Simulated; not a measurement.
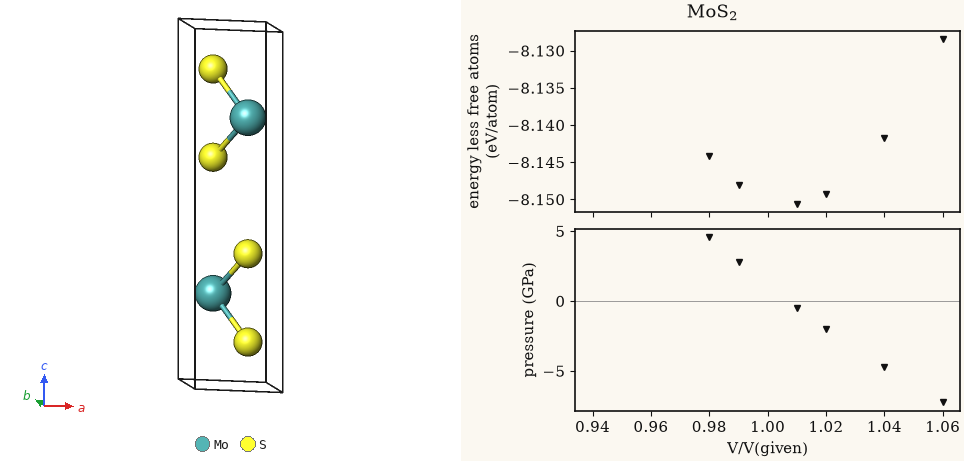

The picture above shows the energy less free atoms and pressure against V/V(given) for MoS₂, space group P6_3/mmc (No. 194). The conventional cell is drawn beside the plot.

Cell as given: a = 3.161 Å, b = 3.161 Å, c = 12.295 Å, α = 90.00°, β = 90.00°, γ = 120.00°; 6 atoms.

How it was computed, with an electronic-structure code: periodic Kohn-Sham DFT of a crystal at fixed atoms, scaled to the stated factor times the given cell; pressure positive in compression, energy less spherical unpolarised free atoms. Level: LDA.

```json
{"setting": "method", "value": "all-electron LAPW"}
{"setting": "relativity", "value": "scalar"}
{"setting": "k mesh", "value": "10×10×3"}
{"setting": "occupations", "value": "Fermi–Dirac"}
{"setting": "smearing width", "value": "0.03 eV"}
{"setting": "basis error target", "value": "1 (meV/atom)"}
{"setting": "nucleus", "value": "Gaussian"}
```

V(given) is 17.73 Å³/atom.

The points at V/V(given) 0.94 and 0.96 are left out of the plot. What values does the calculation give there?

| V/V(given) | energy less free atoms (eV/atom) | pressure (GPa) |
| --- | --- | --- |
| 0.94 | −8.1067 | 12.6 |
| 0.96 | −8.1299 | 8.4 |

Note: shape and atomic fractions are frozen while scaling, which makes layered, chain and framework solids too stiff.

Timing: 8 timed runs behind this (inputs of 6 atoms) took 43 to 47 s of wall time each (median 44 s), on 2 threads of Arm Neoverse V1. Launch command: `dft run input.yaml --threads 2 --pin off --max-ram 8192MiB --backend cpu --events-out ev --progress --plain --runs-dir out`. The hosts were shared with other jobs. The program was a development build.
